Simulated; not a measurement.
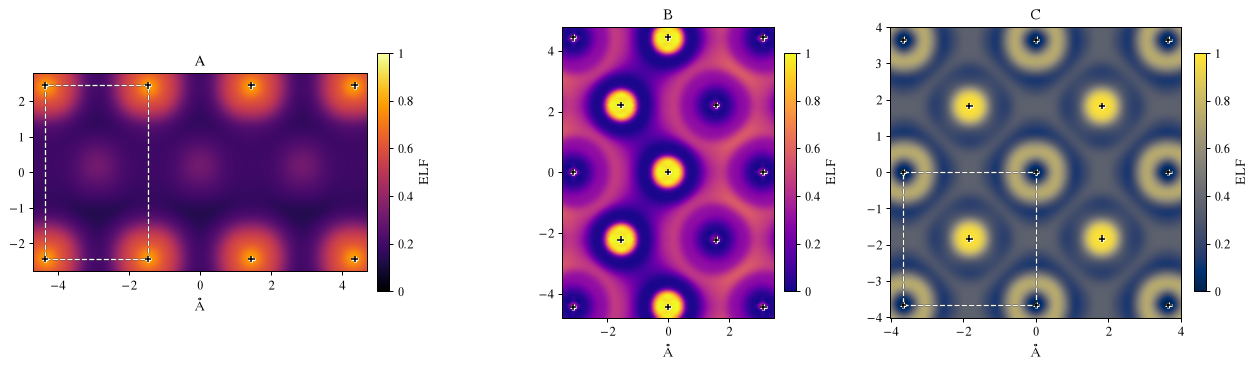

The electron localisation function of 3 systems, each on a plane through atoms (crosses mark nuclei in the plane).

Method: DFT PBEsol, scalar-relativistic, plane waves, PAW.

System 1: TaCo3, the (100) plane of the conventional cell. Space group Pm-3m; changed on purpose from its base cell (volume × 1.06); computed pressure about −14 GPa in this cell; computed without spin polarisation.

```xyz
4
Lattice="3.6594 0.0000 0.0000 0.0000 3.6594 0.0000 0.0000 0.0000 3.6594" Properties=species:S:1:pos:R:3 pbc="T T T"
Ta    0.0000    0.0000    0.0000
Co    0.0000    1.8297    1.8297
Co    1.8297    0.0000    1.8297
Co    1.8297    1.8297    0.0000
```

System 2: LiGa, the (110) plane of the conventional cell. Space group Fd-3m; changed on purpose from its base cell (volume × 1.06); computed pressure about −2 GPa in this cell.

```
Li Ga
1.0
     6.27646    0.00000    0.00000
     0.00000    6.27646    0.00000
     0.00000    0.00000    6.27646
Li Ga
8 8
Direct
  0.50000 0.00000 0.00000
  0.00000 0.50000 0.00000
  0.00000 0.00000 0.50000
  0.50000 0.50000 0.50000
  0.75000 0.25000 0.25000
  0.25000 0.75000 0.25000
  0.25000 0.25000 0.75000
  0.75000 0.75000 0.75000
  0.00000 0.00000 0.00000
  0.50000 0.50000 0.00000
  0.50000 0.00000 0.50000
  0.00000 0.50000 0.50000
  0.25000 0.25000 0.25000
  0.75000 0.75000 0.25000
  0.75000 0.25000 0.75000
  0.25000 0.75000 0.75000
```

System 3: Au, the (100) plane of the conventional cell. Space group C2/m; changed on purpose from its base cell (atom 1 (Au) moved by (+0.200, -0.200) A along y and z); not relaxed (largest force 1.4 eV/Å); computed pressure about −3 GPa in this cell.

```
Au
1.0
     0.00000    5.02294    0.00000
    -2.90000    0.00000    0.00000
     0.00000    0.00000    4.88000
Au
4
Direct
  0.35324 0.00000 0.22951
  0.85324 0.50000 0.22951
  0.14676 0.50000 0.77049
  0.64676 0.00000 0.77049
```

Q: Match each panel to its system.

A: Panel A is system 3, Au: the plane holds Au. Panel B is system 2, LiGa: the plane holds Li and Ga. Li–Li (2.72 Å): the ELF is about 0.10 at the midpoint; no shared electron pair shows on this line. Panel C is system 1, TaCo3: the plane holds Ta and Co. Ta–Co (2.59 Å): the ELF is about 0.25 at the midpoint (no localised pair shows between them).

Time and hardware: 3 timed runs behind this (PBEsol single point; inputs of 2 to 4 atoms) took 7.6 to 41 s of wall time each, on one thread of Arm Neoverse N1 or Arm Neoverse V1. Launch command: `dft run input.yaml --threads 1 --pin off --max-ram 2560MiB --backend cpu --events-out ev --progress --plain --runs-dir out`. The hosts were shared, so the times are rough. The program was a development build.
